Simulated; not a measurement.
**Run report: C$_{8}$N, geometry relaxation (part 3 of 3)**

Continued. System: C$_{8}$N (slab, 9 atoms in the cell). Method: DFT PBE+D3(BJ), scalar-relativistic, plane waves, PAW, no spin polarisation; cutoff 420 eV, 12×12×1 k-mesh, Gaussian smearing of 0.1 eV. The structure derives from a Materials Project entry. The input holds or restrains some coordinates. It belongs to a series of runs on one base structure; here: N put at a top C site.

Geometry of the input (Å; fractional positions):
```
2.4655  0.0000  0.0000
-1.2328  2.1341  0.0000
0.0000  0.0000  29.1985
C  0.0833  0.1666  0.2911
C  0.4167  0.8334  0.2911
C  0.5833  0.1666  0.4075
C  0.9167  0.8334  0.4075
C  0.0833  0.1666  0.5240
C  0.4167  0.8334  0.5240
C  0.5833  0.1666  0.6404
C  0.9167  0.8334  0.6404
N  0.5833  0.1666  0.6911
```

### Trajectory as extended XYZ (Å, eV, eV/Å), 12 frames, from step=1 to step=12
```
9
Lattice="2.4655 0.0000 0.0000 -1.2328 2.1341 0.0000 0.0000 0.0000 29.1985" Properties=species:S:1:pos:R:3:forces:R:3 step=1 energy=-2387.22665
C     0.0000    0.3556    8.5000    0.0000  -0.0058   0.0021
C     0.0000    1.7786    8.5000    0.0000   0.0058   0.0021
C     1.2328    0.3556   11.8995    0.0000   0.0485  -0.0014
C     1.2328    1.7786   11.8995    0.0000  -0.0485  -0.0016
C     0.0000    0.3556   15.2990    0.0000   0.0168   0.0228
C     0.0000    1.7786   15.2990    0.0000  -0.0220   0.0157
C     1.2328    0.3556   18.6985    0.0000  -0.0016   0.9264
C     1.2328    1.7786   18.6985    0.0000   0.0022  -2.8193
N     1.2328    0.3556   20.1785    0.0000   0.0045   1.8534
9
Lattice="2.4655 0.0000 0.0000 -1.2328 2.1341 0.0000 0.0000 0.0000 29.1985" Properties=species:S:1:pos:R:3:forces:R:3 step=2 energy=-2387.40217
C     0.0000    0.3556    8.5000    0.0000   0.0173   0.0035
C     0.0000    1.7786    8.5000    0.0000  -0.0173   0.0035
C     1.2328    0.3556   11.8995    0.0000   0.0482   0.0195
C     1.2328    1.7786   11.8995    0.0000  -0.0479   0.0190
C     0.0000    0.3301   15.4913    0.0000  -0.0025  -0.0679
C     0.0000    1.7529   15.4911    0.0000  -0.0147  -0.0981
C     1.2328    0.3726   18.5828    0.0000   0.0004   1.3341
C     1.2328    1.7956   18.5171    0.0000   0.0067  -2.1535
N     1.2328    0.3729   20.0809    0.0000   0.0098   0.9435
9
Lattice="2.4655 0.0000 0.0000 -1.2328 2.1341 0.0000 0.0000 0.0000 29.1985" Properties=species:S:1:pos:R:3:forces:R:3 step=3 energy=-2387.67653
C     0.0000    0.3556    8.5000    0.0000   0.0021   0.0037
C     0.0000    1.7786    8.5000    0.0000  -0.0021   0.0037
C     1.2328    0.3556   11.8995    0.0000   0.0325   0.0070
C     1.2328    1.7786   11.8995    0.0000  -0.0304   0.0073
C     0.0000    0.2058   15.3744    0.0000  -0.0195  -0.0146
C     0.0000    1.6283   15.3721    0.0000   0.0036  -0.0683
C     1.2328    0.4546   18.5923    0.0000  -0.0048   1.1650
C     1.2328    1.8776   18.3484    0.0000   0.0266  -0.3986
N     1.2328    0.4559   20.1281    0.0000  -0.0080  -0.7053
9
Lattice="2.4655 0.0000 0.0000 -1.2328 2.1341 0.0000 0.0000 0.0000 29.1985" Properties=species:S:1:pos:R:3:forces:R:3 step=4 energy=-2387.71547
C     0.0000    0.3556    8.5000    0.0000  -0.0061   0.0024
C     0.0000    1.7786    8.5000    0.0000   0.0060   0.0024
C     1.2328    0.3556   11.8995    0.0000   0.0233   0.0004
C     1.2328    1.7786   11.8995    0.0000  -0.0207   0.0017
C     0.0000    0.1801   15.3313    0.0000  -0.0087  -0.0139
C     0.0000    1.6027   15.3269    0.0000  -0.0053  -0.0071
C     1.2328    0.4635   18.6548    0.0000   0.0021   0.4733
C     1.2328    1.8869   18.3400    0.0000   0.0178   0.2452
N     1.2328    0.4638   20.1513    0.0000  -0.0082  -0.7069
9
Lattice="2.4655 0.0000 0.0000 -1.2328 2.1341 0.0000 0.0000 0.0000 29.1985" Properties=species:S:1:pos:R:3:forces:R:3 step=5 energy=-2387.72799
C     0.0000    0.3556    8.5000    0.0000  -0.0081   0.0022
C     0.0000    1.7786    8.5000    0.0000   0.0081   0.0022
C     1.2328    0.3556   11.8995    0.0000   0.0253   0.0021
C     1.2328    1.7786   11.8995    0.0000  -0.0218   0.0051
C     0.0000    0.1153   15.3244    0.0000  -0.0069   0.0008
C     0.0000    1.5380   15.3207    0.0000  -0.0048  -0.0211
C     1.2328    0.4998   18.6578    0.0000   0.0301  -0.2466
C     1.2328    1.9239   18.3346    0.0000  -0.0194  -0.1590
N     1.2328    0.4971   20.0929    0.0000  -0.0021   0.4163
9
Lattice="2.4655 0.0000 0.0000 -1.2328 2.1341 0.0000 0.0000 0.0000 29.1985" Properties=species:S:1:pos:R:3:forces:R:3 step=6 energy=-2387.73246
C     0.0000    0.3556    8.5000    0.0000  -0.0094   0.0020
C     0.0000    1.7786    8.5000    0.0000   0.0094   0.0020
C     1.2328    0.3556   11.8995    0.0000   0.0233  -0.0040
C     1.2328    1.7786   11.8995    0.0000  -0.0192   0.0008
C     0.0000    0.0795   15.2971    0.0000  -0.0032   0.0015
C     0.0000    1.5022   15.2930    0.0000  -0.0068   0.0016
C     1.2328    0.5143   18.6676    0.0000  -0.0076   0.0093
C     1.2328    1.9376   18.3463    0.0000   0.0131  -0.0203
N     1.2328    0.5106   20.1216    0.0000   0.0005   0.0049
9
Lattice="2.4655 0.0000 0.0000 -1.2328 2.1341 0.0000 0.0000 0.0000 29.1985" Properties=species:S:1:pos:R:3:forces:R:3 step=7 energy=-2387.73246
C     0.0000    0.3556    8.5000    0.0000  -0.0095   0.0022
C     0.0000    1.7786    8.5000    0.0000   0.0095   0.0023
C     1.2328    0.3556   11.8995    0.0000   0.0231  -0.0038
C     1.2328    1.7786   11.8995    0.0000  -0.0190   0.0010
C     0.0000    0.0795   15.2971    0.0000  -0.0033   0.0021
C     0.0000    1.5022   15.2930    0.0000  -0.0069   0.0023
C     1.2328    0.5143   18.6676    0.0000  -0.0076   0.0095
C     1.2328    1.9376   18.3463    0.0000   0.0132  -0.0208
N     1.2328    0.5106   20.1216    0.0000   0.0005   0.0052
9
Lattice="2.4655 0.0000 0.0000 -1.2328 2.1341 0.0000 0.0000 0.0000 29.1985" Properties=species:S:1:pos:R:3:forces:R:3 step=8 energy=-2387.73306
C     0.0000    0.3556    8.5000    0.0000  -0.0063   0.0024
C     0.0000    1.7786    8.5000    0.0000   0.0063   0.0025
C     1.2328    0.3556   11.8995    0.0000   0.0248  -0.0033
C     1.2328    1.7786   11.8995    0.0000  -0.0203   0.0021
C     0.0000    0.0319   15.3004    0.0000  -0.0061   0.0071
C     0.0000    1.4546   15.2962    0.0000  -0.0024  -0.0085
C     1.2328    0.5341   18.6576    0.0000   0.0000   0.0023
C     1.2328    1.9575   18.3339    0.0000   0.0023   0.0157
N     1.2328    0.5299   20.1119    0.0000   0.0016  -0.0203
9
Lattice="2.4655 0.0000 0.0000 -1.2328 2.1341 0.0000 0.0000 0.0000 29.1985" Properties=species:S:1:pos:R:3:forces:R:3 step=9 energy=-2387.73418
C     0.0000    0.3556    8.5000    0.0000   0.0002   0.0023
C     0.0000    1.7786    8.5000    0.0000   0.0000   0.0025
C     1.2328    0.3556   11.8995    0.0000   0.0207  -0.0104
C     1.2328    1.7786   11.8995    0.0000  -0.0164  -0.0001
C     0.0000   -0.1613   15.2621    0.0000  -0.0024  -0.0146
C     0.0000    1.2615   15.2562    0.0000  -0.0016   0.0278
C     1.2328    0.6059   18.6333    0.0000   0.0161  -0.0141
C     1.2328    2.0294   18.3092    0.0000  -0.0270   0.0131
N     1.2328    0.6008   20.0867    0.0000   0.0104  -0.0065
9
Lattice="2.4655 0.0000 0.0000 -1.2328 2.1341 0.0000 0.0000 0.0000 29.1985" Properties=species:S:1:pos:R:3:forces:R:3 step=10 energy=-2387.73452
C     0.0000    0.3556    8.5000    0.0000   0.0085   0.0024
C     0.0000    1.7786    8.5000    0.0000  -0.0084   0.0026
C     1.2328    0.3556   11.8995    0.0000   0.0179  -0.0080
C     1.2328    1.7786   11.8995    0.0000  -0.0161   0.0022
C     0.0000   -0.2829   15.2722    0.0000   0.0052  -0.0154
C     0.0000    1.1400   15.2668    0.0000  -0.0051   0.0118
C     1.2328    0.6398   18.6122    0.0000  -0.0326   0.0021
C     1.2328    2.0619   18.2887    0.0000   0.0192   0.0079
N     1.2328    0.6364   20.0658    0.0000   0.0113  -0.0057
9
Lattice="2.4655 0.0000 0.0000 -1.2328 2.1341 0.0000 0.0000 0.0000 29.1985" Properties=species:S:1:pos:R:3:forces:R:3 step=11 energy=-2387.73458
C     0.0000    0.3556    8.5000    0.0000   0.0072   0.0024
C     0.0000    1.7786    8.5000    0.0000  -0.0071   0.0026
C     1.2328    0.3556   11.8995    0.0000   0.0181  -0.0083
C     1.2328    1.7786   11.8995    0.0000  -0.0158   0.0022
C     0.0000   -0.2641   15.2712    0.0000   0.0017   0.0022
C     0.0000    1.1587   15.2668    0.0000  -0.0026  -0.0027
C     1.2328    0.6281   18.6206    0.0000  -0.0160  -0.0020
C     1.2328    2.0505   18.2974    0.0000   0.0069   0.0035
N     1.2328    0.6261   20.0741    0.0000   0.0076  -0.0002
9
Lattice="2.4655 0.0000 0.0000 -1.2328 2.1341 0.0000 0.0000 0.0000 29.1985" Properties=species:S:1:pos:R:3:forces:R:3 step=12 energy=-2387.73458
C     0.0000    0.3556    8.5000    0.0000   0.0072   0.0023
C     0.0000    1.7786    8.5000    0.0000  -0.0070   0.0025
C     1.2328    0.3556   11.8995    0.0000   0.0181  -0.0082
C     1.2328    1.7786   11.8995    0.0000  -0.0158   0.0023
C     0.0000   -0.2641   15.2712    0.0000   0.0017   0.0026
C     0.0000    1.1587   15.2668    0.0000  -0.0026  -0.0023
C     1.2328    0.6281   18.6206    0.0000  -0.0160  -0.0022
C     1.2328    2.0505   18.2974    0.0000   0.0069   0.0031
N     1.2328    0.6261   20.0741    0.0000   0.0076   0.0001
```

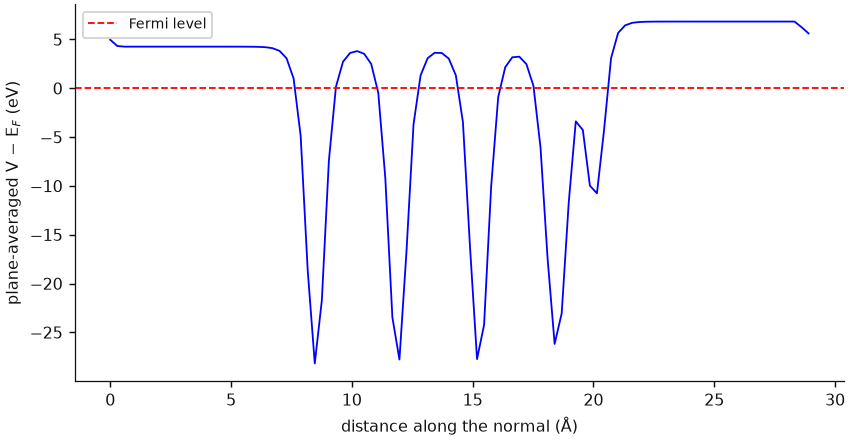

Fig. 1: Plane average of the electrostatic potential energy of an electron across the cell, from the Fermi level. The vacuum level lies 6.83 eV above the Fermi level on the upper side and 4.26 eV on the lower.

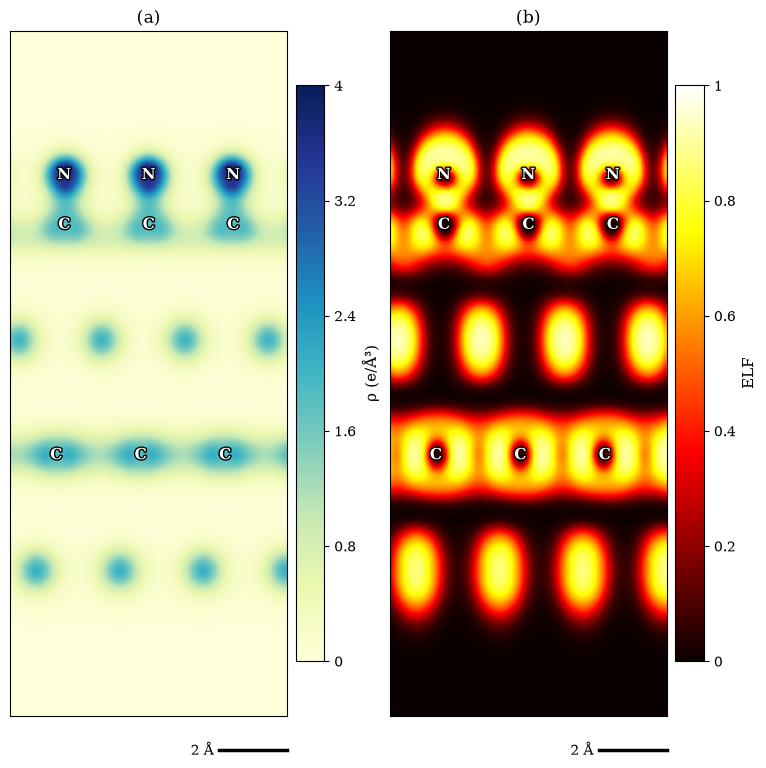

Fig. 2: (a) valence pseudo-density; (b) ELF on the (11̄0) plane of the calculation cell, a cut from vacuum to vacuum. C–N (1.45 Å): ρ is about 1.9 e/Å³ halfway; the ELF peaks at about 0.90 between the atoms (localised, shared-pair bonding). The density dies away to nearly zero in the vacuum. The fields are those of the smooth PAW valence density.

### Key numbers

| quantity | value |
| --- | --- |
| outcome | converged under the restraints of the input |
| electrons treated | 37 |
| free energy | −2387.7346 eV |
| work function, top face | 6.83 eV |
| work function, bottom face | 4.26 eV |
| Fermi energy | 0.902 eV |
| gap on the k-point mesh | none (metallic) |
| final volume | 153.64 Å³ |
| work function (upper face) | 6.83 eV |
| largest force (length of the vector) at the end, held atoms and coordinates included | 0.020 eV/Å |
| wall time | 5.1 min (CPU time 9.8 min) |
| peak memory | 0.5 GiB |

The program warns: the exchange-correlation potential is rough where the density is thin. The cell holds an odd number of electrons but the run has no spin polarisation.

Hardware used: 2 threads of Intel Xeon at 2.5 GHz (Skylake/Cascade Lake). The host was shared with other jobs. The program was a development build.
